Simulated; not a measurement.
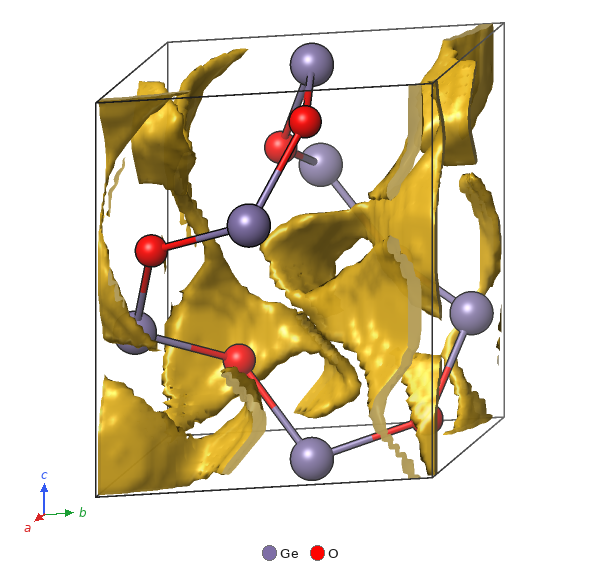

Bond-valence mismatch map for Mg2+ in GeO$_{2}$ (P3_121): the yellow surface encloses the points where |V − 2| < 0.1 v.u. (1×1×1 cells, view slightly off an axis). Pale faces close the region where the drawn box cuts it.

At each point the valence sum V of a Mg2+ ion is computed from the anions within 5 Å (s = exp((R0 − d)/b), R0 fitted to published crystal structures with b = 0.37 Å; R0: Mg2+–O 1.677 Å). Points too close to the other cations are excluded (2.1 Å from Ge). Mg2+ is a guest here, not part of the formula. This is an empirical screen for pathways, not an energy calculation.

Origin of the cell: the geometry relaxed at fixed volume with DFT r2SCAN, scalar-relativistic, plane waves, PAW.

```cif
data_structure
_symmetry_space_group_name_H-M 'P 1'
_symmetry_Int_Tables_number 1
_cell_length_a 5.0496
_cell_length_b 5.0496
_cell_length_c 5.7031
_cell_angle_alpha 90.000
_cell_angle_beta 90.000
_cell_angle_gamma 120.000
_cell_volume 125.94
loop_
_atom_site_label
_atom_site_type_symbol
_atom_site_fract_x
_atom_site_fract_y
_atom_site_fract_z
_atom_site_occupancy
Ge1 Ge 0.45487 0.00000 0.33333 1
Ge2 Ge 0.00000 0.45487 0.66667 1
Ge3 Ge 0.54513 0.54513 0.00000 1
O1 O 0.39964 0.29803 0.24047 1
O2 O 0.70197 0.10160 0.57380 1
O3 O 0.89840 0.60036 0.90714 1
O4 O 0.29803 0.39964 0.75953 1
O5 O 0.10160 0.70197 0.42620 1
O6 O 0.60036 0.89840 0.09286 1
```

Question: How are the low-mismatch regions connected?

Answer: The regions form one-dimensional channels along [001].

Question: At which mismatch do paths open?

Answer: Already below about 0.06 v.u. the regions form one-dimensional channels along [001]. From a mismatch of about 0.65 v.u. the regions form a three-dimensional network. These are grid estimates, good to about 0.1 v.u.

Cost: the r2SCAN fixed-volume relaxation behind this (9 atoms in its input) took 65 s of wall time on 2 threads of Arm Neoverse V2, with a peak memory of 0.68 GiB. The command was `dft run input.yaml --threads 2 --pin off --max-ram 6144MiB --backend cpu --events-out ev --progress --plain --runs-dir out`. The host was shared, and the program was a development build.
